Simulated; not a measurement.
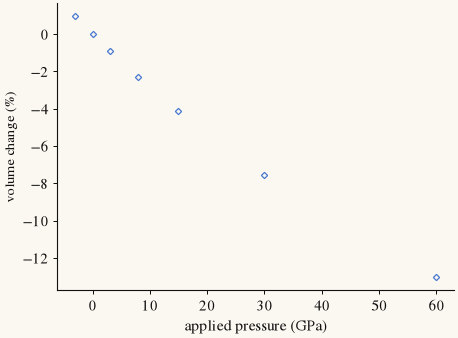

Computed with an electronic-structure code: volume, enthalpy and cell of a crystal along a series of hydrostatic pressures at zero temperature, keeping its symmetry; changes are against the given cell; the k mesh follows the cell and the gap; plane waves with PAW datasets, Γ-centred k mesh. Level: PBEsol, no spin polarisation.

- wave cutoff: 420 eV
- occupations: Gaussian
- k mesh at zero pressure: 18×18×18
- smearing width at zero pressure: 0.1 eV

Cell as given: a = 2.732 Å, b = 2.732 Å, c = 2.732 Å, α = 109.47°, β = 109.47°, γ = 109.47°; 1 atom.

Figure. Volume change against applied pressure for W, space group Im-3m (No. 229).

The volume change falls from 0.95 % at applied pressure −3 GPa to −13.05 % at 60 GPa. The solid is metallic at every point.

Run times: 7 timed runs behind this took 6.3 to 11 s of wall time each (median 8.3 s), on one thread of Arm Neoverse V1 or Arm Neoverse V2. Of these: PBEsol cell relaxation, 11 s. The hosts were shared, and the program was a development build.
